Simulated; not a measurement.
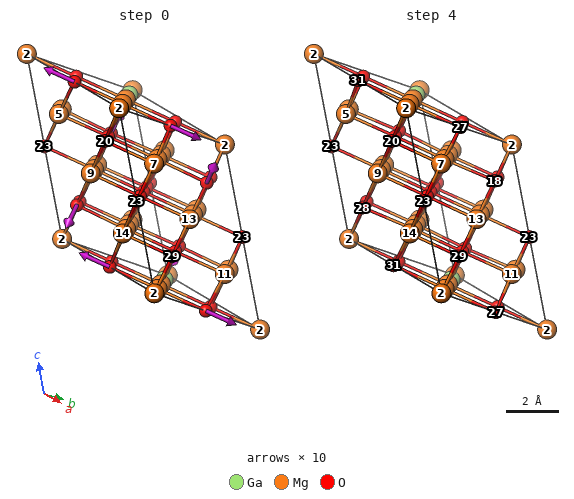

The structure of a defect cell of composition Mg₁₅GaO₁₆ (cell charge +1) before (left) and after (right) a relaxation, at one scale. The purple arrows give the displacements, 10 times their true length.

A ball-and-stick model of the cell of the calculation, seen from a free direction.

Theory: DFT PBEsol, scalar-relativistic, plane waves, PAW. Settings: plane-wave cutoff 420 eV; k-point mesh 2 × 2 × 2; occupations gaussian; smearing width 0.02 eV; mesh shifted by (0.5, 0.5, 0.5); no spin polarisation; atoms relaxed in a fixed cell; force threshold 0.03 eV/Å; at most 40 steps.

> What changed between the two?

The largest moves, 0.13 Å, are those of O atoms. Mg and Ga stay in place. The cell stays as it was. Some distances before and after: Ga–O 2.172 → 2.038 Å, Mg–O 2.042 → 2.176 Å. Among the angles between lasting bonds that change: O–Mg–O 93.1° → 85.8°, Ga–O–Mg 88.5° → 92.1°, Mg–O–Mg 91.5° → 87.9°. The energy falls by 0.871 eV per cell of the calculation in 3 accepted moves (4 points after the start). The largest force component goes from 2.1 to 0.011 eV/Å. 1 step only repeated the SCF at the same geometry.

Limits of the set-up: the periodic images lie only 7.3 Å apart, so the values are limited by the cell's size; the cell is charged, on a uniform background, and energies carry no finite-size correction.

Time and hardware: the PBEsol relaxation behind this (32 atoms in its input) needed 7.7 s (wall time) on 8 threads of Arm Neoverse V1, with a peak memory of 0.8 GiB. Command: `dft run input.yaml --threads 8 --pin off --max-ram 16384MiB --backend cpu --events-out ev --progress --plain --runs-dir out`. The host was shared with other jobs. The program was a development build.
